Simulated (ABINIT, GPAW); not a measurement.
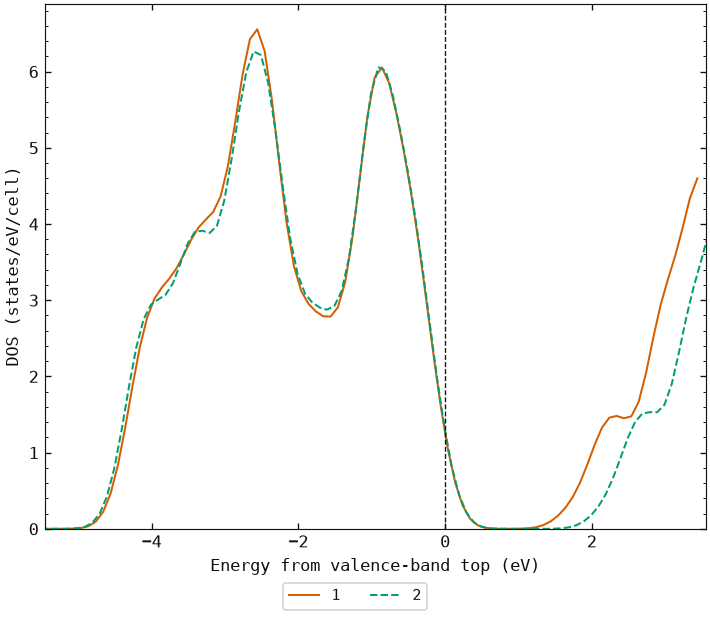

Total densities of states of cubic perovskite-type BaTiO₃, space group Pm-3m, 5 atoms in the cell (cubic a = 4.006 Å), by two methods on the same cell. The DOS curves are built from the levels of the k mesh with Gaussians 0.55 eV wide, which also blur the band edges; ripples of that width can come from the mesh. Each is counted from its own valence-band top.

### Which curve is which? The methods: LDA (ABINIT), r2SCAN (GPAW).

1 is LDA (ABINIT); 2 is r2SCAN (GPAW). LDA (ABINIT) gives a gap of 1.67 eV and r2SCAN (GPAW) gives a gap of 2.14 eV.

Settings. LDA (ABINIT): JTH PAW LDA v2.0, no spin polarisation, no spin-orbit coupling, 7×7×7 k mesh, 626 eV cutoff, Fermi-Dirac smearing of 0.05 eV (ABINIT 10.8.3 (patched build)). r2SCAN (GPAW): GPAW PAW data sets (gpaw-data 1.2.1), no spin polarisation, no spin-orbit coupling, 7×7×7 k mesh, 800 eV cutoff, Fermi-Dirac smearing of 0.05 eV (GPAW).

Gaps are the smallest over all k points computed. The two runs differ in program as well. The cell is at −8 GPa in LDA (ABINIT) and −0 GPa in r2SCAN (GPAW). LDA, GGA and most meta-GGA functionals understate gaps. BaTiO3 is cubic only at high temperature; at room temperature it is distorted. r2SCAN (GPAW): the PAW data sets were made with another functional.

Wall times with 5 atoms in the input: r2SCAN band structure in GPAW, 8.6 min on one thread of Arm Neoverse V1. Time covers all that its run computed. The hosts were shared with other jobs, which can slow a run.
